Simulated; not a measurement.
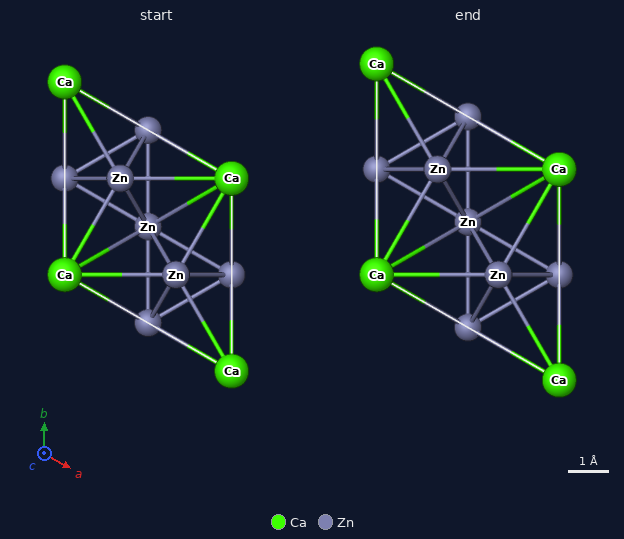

The structure of crystalline CaZn$_{5}$ (a generated structure, set up in P6/mmm) (coarse preliminary run) before (left) and after (right) a relaxation, at one scale.

Style: ball-and-stick. Shown: the cell of the calculation, along the c axis.

Case: Cu → Zn on all its sites, cell and atoms relaxed.

Theory: DFT r2SCAN, scalar-relativistic, plane waves, PAW.

The input:
```yaml
crystal:
  lattice:
    - [4.8521773987, 0.0, 0.0]
    - [-2.4260886993, 4.202108891, 0.0]
    - [0.0, 0.0, 3.8294125346]
  atoms:
    - { symbol: Ca, position: [0.0, 0.0, 0.0] }
    - { symbol: Zn, position: [0.3333333333, 0.6666666667, 0.0] }
    - { symbol: Zn, position: [0.6666666667, 0.3333333333, 0.0] }
    - { symbol: Zn, position: [0.5, 0.0, 0.5] }
    - { symbol: Zn, position: [0.5, 0.5, 0.5] }
    - { symbol: Zn, position: [0.0, 0.5, 0.5] }
basis:
  ecutwfc: 500
kpoints:
  mp_grid: { grid: [6, 6, 6] }
hamiltonian:
  xc: r2scan
scf:
  occupations: { method: gaussian, width: 0.1 }
output:
  forces: true
  stress: true
  eigenvalues: true
relax:
  adjacent_minimum: "off"
  f_tol: 0.05
  max_steps: 60
  cell: { stress_tol: 0.5 }
```

Run as
```bash
dft run input.yaml --threads 1 --pin off --max-ram 2560MiB --backend cpu --events-out ev --progress --plain --runs-dir out
```

Q: What changed between the two?

A: Over 4 accepted moves (5 points after the start) the energy falls by 359 meV per atom. All forces vanish by symmetry, so only the cell relaxes. The pressure goes from 37.04 to 0.08 GPa. The SCF was repeated once at an unchanged geometry on a basis and grid sized afresh for the cell, which shifted the energy by 2.4 meV per atom at most. The atoms keep their places relative to the cell (all moves are under 0.005 Å). The drawn cell changes as follows: a = b 4.852 → 5.308 Å (+9.4 %), c 3.829 → 4.179 Å (+9.1 %); the volume changes by +30.6 %. Among the contacts that change: Ca1–Zn4 3.091 → 3.378 Å, Ca1–Zn2 2.801 → 3.065 Å, Zn4–Zn5 2.426 → 2.654 Å, Zn2–Zn4 2.372 → 2.591 Å. The space group stays P6/mmm (No. 191).

The r2SCAN cell relaxation behind this (6 atoms in its input) needed 61 s on one thread of Intel Xeon Platinum 8488C (Sapphire Rapids), with a peak memory of 0.72 GiB. The host was shared with other jobs. The program was a development build.
